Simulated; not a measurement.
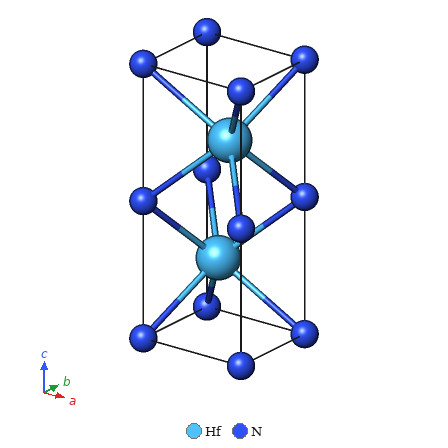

System: HfN, space group P6_3/mmc (No. 194). The picture shows the conventional cell.

The cell holds 4 atoms.

How it was computed, with an electronic-structure code: volume and cell lengths of one structure relaxed by several density functionals; plane waves with PAW datasets, Γ-centred k mesh. All runs: no spin polarisation.

```json
{"setting": "occupations", "value": "Gaussian"}
{"setting": "smearing width", "value": "0.1 eV"}
```

The space group named is that of the starting cell.

What does the calculation give for the volume by functional? The cases: LDA; PBE+D3(BJ); PBE.

LDA gives 11.155 Å³/atom, PBE+D3(BJ) 11.538 Å³/atom and PBE 11.780 Å³/atom.

| functional | volume (Å³/atom) |
| --- | --- |
| LDA | 11.155 |
| PBE+D3(BJ) | 11.538 |
| PBE | 11.780 |

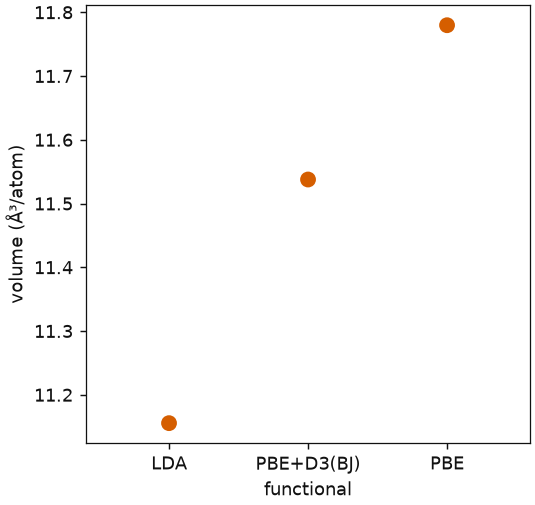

Time and hardware: 3 of the runs behind this (inputs of 4 atoms) took 90 s to 2 min of wall time each, on one thread of Arm Neoverse V1 or Arm Neoverse V2. The hosts were shared, so the times are rough. The program was a development build.
